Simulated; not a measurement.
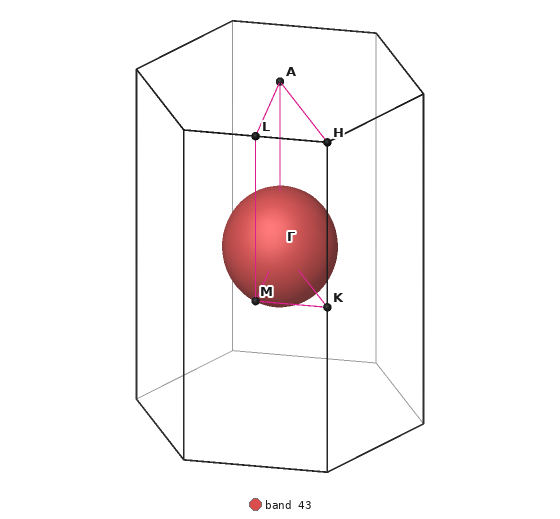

Constant-energy surfaces of AcCl₃ (P6_3/m), 0.20 eV above the conduction-band minimum (one colour a band).

These are results of DFT PBE, scalar-relativistic, plane waves, PAW; levels and slopes on a dense k mesh at the converged density, not measurements. No spin polarisation. k mesh for the levels: 18×18×24. Unrelaxed database geometry (largest force 0.3 eV/Å).

Masses come from a second pass at points close to the extrema; at the energies drawn a band may no longer be parabolic.

> Where are the valleys, how many are there, and what are their masses?

Band 43 forms the conduction edge. Within this energy: one minimum at Γ, principal masses 0.80, 0.80 and 0.98 mₑ.

> And the gap?

The gap is direct, 4.90 eV at this level of theory (semilocal functionals give gaps that are too small, and can reorder valleys that lie close). Another valley lies within 0.05 eV of an edge, so the kind of gap can change with the cell or the functional.

Spin-orbit coupling, left out here, can change the gap, its kind, the place of the band edges and the masses, since the compound holds Ac.

Cost: 9.2 min on 2 threads of Arm Neoverse N1 (shared host), peak memory 3.6 GiB.
